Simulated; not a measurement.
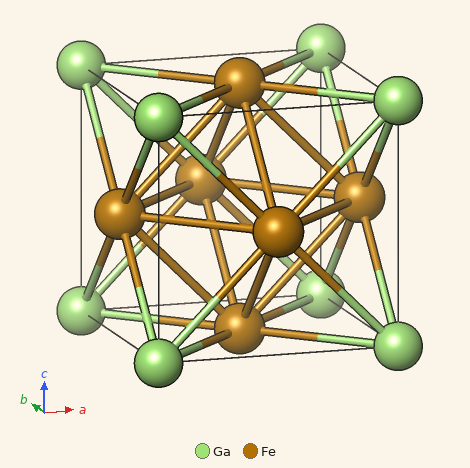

Crystal structure, ball-and-stick style, seen slightly off an axis. The frame is the conventional unit cell; atoms at its boundary are shown with their periodic copies.

Size of the cell: a = 3.600 Å, b = 3.600 Å, c = 3.600 Å, α = 90.00°, β = 90.00°, γ = 90.00°.

### Formula?

GaFe3. The cell holds 1 Ga, 3 Fe, counting shared atoms by their share.

### Give the space group.

Pm-3m (No. 221), with Ga on 1a and Fe on 3c.

### Identify the structure type.

Cu₃Au (L1₂) type.

The initial geometry was a structure as deposited in the Crystallography Open Database. Earlier steps of the study may have refined or changed the cell and positions. The program was used for an electronic-structure calculation on it.

At this level of theory the cell isn't at rest (compressed, at 9 GPa), so its distances can differ from those at equilibrium, the more so the softer the solid.

The PBE single point behind this (4 atoms in its input) took 33 s on one thread of Arm Neoverse V1, with a peak memory of 0.49 GiB. The host was shared, and the program was a development build.
